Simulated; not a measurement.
## Mending a single-point calculation on Al₂O₃

System: Al₂O₃ (C2/m, 5 atoms in the cell).
Method of run A: DFT, LDA, plane waves, PAW.

The structure derives from a Materials Project entry. Text and figures count atoms from 1; the logs count them from 0 in places.

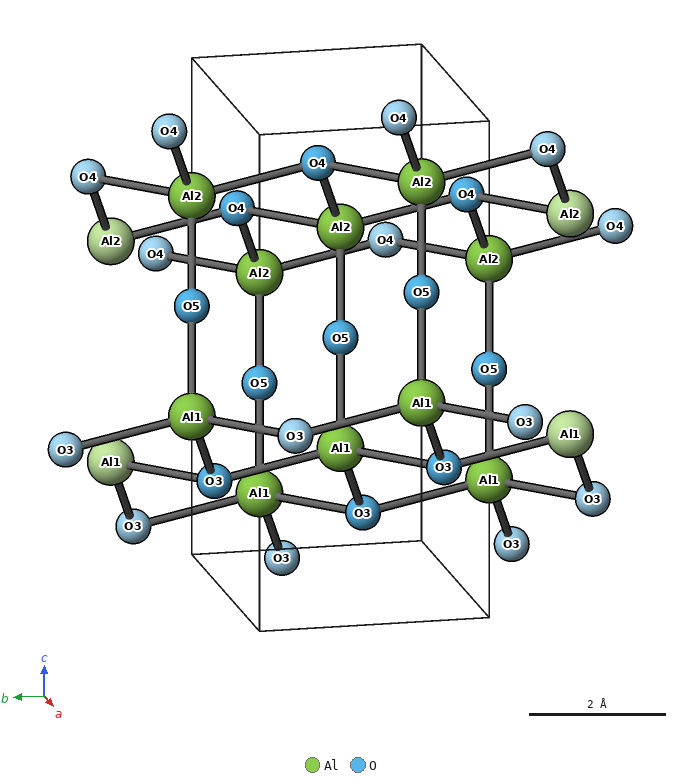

Fig. 1: The input geometry (ball-and-stick view of the cell 2 times as large as that of the calculation, set on its symmetry axes, seen at an oblique angle; neighbours outside the cell are drawn fainter; atoms are numbered from 1 in the order of the input). Near neighbours in the crystal (not all of them lie inside the picture): Al has 4 O at 1.60 to 1.98 Å; O has 3 Al at 1.60 to 1.98 Å; O has 2 Al at 1.68 Å.

### The input, run A
```yaml
crystal:
  lattice:
    - [3.4701049256, 0.0, 0.0]
    - [-1.7350524628, 2.2212340578, 0.0]
    - [0.0, 0.0, 7.5746360022]
  atoms:
    - { symbol: Al, position: [0.0, 0.0, 0.277951] }
    - { symbol: Al, position: [0.0, 0.0, 0.722049] }
    - { symbol: O, position: [0.3333333333, 0.6666666667, 0.199454] }
    - { symbol: O, position: [0.6666666667, 0.3333333333, 0.800546] }
    - { symbol: O, position: [0.0, 0.0, 0.5] }
basis:
  ecutwfc: 420
kpoints:
  mp_grid: { grid: [12, 12, 4] }
hamiltonian:
  xc: lda
scf:
  occupations: { method: gaussian, width: 0.05 }
  convergence: { dr2_threshold: -1.0e-06 }
  max_iter: 60
output:
  forces: true
  eigenvalues: true
  stress: true
```

Launched with:
```bash
dft run input.yaml --threads 1 --pin off --max-ram 2560MiB --backend cpu --events-out ev --progress --plain --runs-dir out
```

Hardware: 1 thread of Intel Xeon @ 2.50GHz (Skylake/Cascade Lake), 189 GiB of memory available, shared host.

### Output (run A)
```
Error: invalid value for `scf.convergence.dr2_threshold`: must be finite and > 0; got -0.000001 eV
```

### Diagnose this run and give a change of the input that cures it.

A setting was made wrong on purpose: a threshold that can't be met (`scf.convergence.dr2_threshold`). The program refused the input: “invalid value for `scf.convergence.dr2_threshold`: must be finite and > 0; got -0.000001 eV”

A run of the same system that converges differs from this input as follows (lines with − go, lines with + come):
```diff
-  convergence: { dr2_threshold: -1.0e-06 }
-  max_iter: 60
```

### Output, shortened to warnings, some set-up lines, iterations and results (run B)
```
Basis set: ecut = 420 eV, 1159 PW (Γ)
Symmetry: 4 space group operations
k-points: 164 of 576
Initial density: superposition of atomic densities (neutral atoms: chi_scale 0, normalization atom), corrected by the library's trained network
[...]
SCF iter   1: F=—  HF=-2696.239478 eV  |F-HF|=—  |Δ(HF+E_count)|=         —  Δρ=1.64e-2  dr2=1.48e-1  ethr=1.77e-3  ⟨swp⟩=6.1  Hψ=17005  notcnv=0
SCF iter   2: F=—  HF=-2696.206278 eV  |F-HF|=—  |Δ(HF+E_count)|=   3.32e-2  Δρ=9.63e-3  dr2=3.15e-2  ethr=6.17e-4  ⟨swp⟩=2.5  Hψ=6456  notcnv=0  defer=164
SCF iter   3: F=—  HF=-2696.196523 eV  |F-HF|=—  |Δ(HF+E_count)|=   9.76e-3  Δρ=1.77e-3  dr2=8.15e-4  ethr=1.31e-4  ⟨swp⟩=2.0  Hψ=4788  notcnv=0
SCF iter   4: F=—  HF=-2696.196285 eV  |F-HF|=—  |Δ(HF+E_count)|=   2.38e-4  Δρ=8.07e-4  dr2=3.96e-4  ethr=3.39e-6  ⟨swp⟩=2.8  Hψ=4425  notcnv=0
SCF iter   5: F=—  HF=-2696.196189 eV  |F-HF|=—  |Δ(HF+E_count)|=   9.60e-5  Δρ=1.06e-4  dr2=2.49e-6  ethr=1.65e-6  ⟨swp⟩=2.3  Hψ=4146  notcnv=0
SCF iter   6: F=—  HF=-2696.196189 eV  |F-HF|=—  |Δ(HF+E_count)|=   7.07e-8  Δρ=2.84e-5  dr2=3.63e-7  ethr=1.04e-8  ⟨swp⟩=2.0  Hψ=4264  notcnv=0
SCF iter   7: F=-2696.196189 eV  HF=-2696.196189 eV  |F-HF|=2.88e-9  |Δ(HF+E_count)|=   1.09e-7  Δρ=1.11e-5  dr2=2.53e-8  ethr=4.17e-10  ⟨swp⟩=4.8  Hψ=10454  notcnv=0
SCF 1 converged in 7 iterations: F = -2696.196189 eV  dr2 = 2.53e-8
SCF converged after 7 iterations
Free energy (F): -2696.196189 eV
Harris-Foulkes:  -2696.196189 eV  (|F-HF|=2.88e-9)
Internal energy: -2696.196189 eV  (E = F + TS)
E sigma→0 (E₀):  -2696.196189 eV
Fermi energy:    5.840774 eV
--- Per-component energies (eV) ---
  E_band       = -60.161688
  E_kinetic    = 581.704633
  E_local      = -1333.597610  (includes V_loc(G=0)·N_el)
  E_nonlocal   = 172.399479
  E_hartree    = 490.956141
  E_xc         = -298.364149
  E_vxc        = -340.977840  (∫ρ·V_xc dr)
  E_paw        = -1331.066091  (= ΣΔE_a)
  E_vpaw       = -121.611400  (= ΣTr[D̂ρ^β])
  E_aug_tail   = 0.007704  (compensation charges beyond the density's cutoff)
  E_ewald      = -978.638493
  E_core_change = 0.402198  (= ΣΔE_core)
  E_smearing   = -0.000000  (= −TS)
  E_closure    = 0.000000  (closes the sum)
  Σ components = -2696.196189   (vs F -2696.196189, Δ=0.00e0)
--- Forces (eV/Å), atoms counted from 1 ---
  atom   1  Al     0.00000000    -4.37509408     1.67877041
  atom   2  Al     0.00000000     4.37509408    -1.67877041
  atom   3  O      0.00000000     4.77934436    -0.95735355
  atom   4  O      0.00000000    -4.77934436     0.95735355
  atom   5  O      0.00000000     0.00000000     0.00000000
  max |Σ_I F_I| component: 0.00e0 eV/Å
--- Stress (GPa, compression-positive) ---
      -26.094877       0.000000       0.000000
        0.000000      42.533167     -20.376435
        0.000000     -20.376434      -4.418186
  P = ⅓ Tr σ = 4.0067 GPa (40.067 kbar)
```

### The two runs side by side

| quantity | run A | run B |
| --- | --- | --- |
| outcome | refused | converged |
| free energy per atom (eV) | – | −539.2392 |
| gap on the mesh (eV) | – | 1.58 |
| pressure (GPa) | – | 4.01 |
| volume per atom (Å³) | – | 11.68 |
| largest force (eV/Å) | – | 4.874 |
| SCF iterations | – | 7 |
| irreducible k-points | – | 164 |
| plane waves at Γ | – | 1159 |
